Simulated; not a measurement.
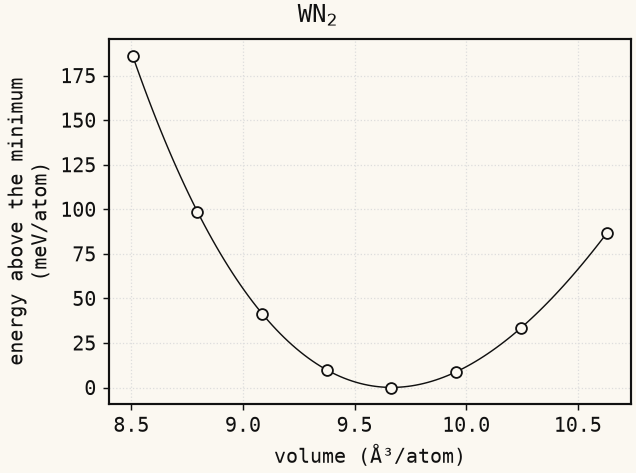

The picture above shows the energy above the minimum against volume for WN₂, space group P-6m2 (No. 187).

Starting cell:
```
W N
1.0
     2.92532    0.00000    0.00000
    -1.46266    2.53340    0.00000
     0.00000    0.00000    3.91260
W N
1 2
Direct
  0.66667 0.33333 0.50000
  0.00000 0.00000 0.81825
  0.00000 0.00000 0.18175
```

How it was computed, with an electronic-structure code: third-order Birch-Murnaghan fit to density functional energies at scaled volumes of the given relaxed cell, shape and atoms relaxed at each volume; energies count from the fitted minimum; plane waves with PAW datasets, Γ-centred k mesh. Level: PBE, no spin polarisation.

wave cutoff 420 eV; k mesh 12×12×8; occupations Gaussian; smearing width 0.02 eV.

From this curve and the settings, what does the calculation give for the pressure and gap on the k mesh at the same points?

The pressure falls from 57.53 GPa at volume 8.506 Å³/atom to −26.43 GPa at 10.632 Å³/atom, and changes sign near 9.67 Å³/atom. The gap on the k mesh stays open and runs from 1.164 eV at volume 8.506 Å³/atom to 0.945 eV at 10.632 Å³/atom, with its largest value, 1.216 eV, at 8.796 Å³/atom.

| volume (Å³/atom) | pressure (GPa) | gap on the k mesh (eV) |
| --- | --- | --- |
| 8.506 | 57.53 | 1.164 |
| 8.796 | 39.53 | 1.216 |
| 9.086 | 24.19 | 1.207 |
| 9.375 | 11.13 | 1.157 |
| 9.665 | 0.01 | 1.107 |
| 9.955 | −9.47 | 1.058 |
| 10.245 | −17.54 | 1.009 |
| 10.632 | −26.43 | 0.945 |

Wall-clock times with 3 atoms in the input, where recorded: PBE fixed-volume relaxation (7 runs), 37 to 47 s each on one thread of Arm Neoverse V1; PBE cell relaxation, 70 s on one thread of Intel Xeon at 2.5 GHz (Skylake/Cascade Lake). Launch command: `dft run input.yaml --threads 1 --pin off --max-ram 2560MiB --backend cpu --events-out ev --progress --plain --runs-dir out`. Each time covers all that its run computed. The hosts were shared, so the times are rough. The program was a development build.
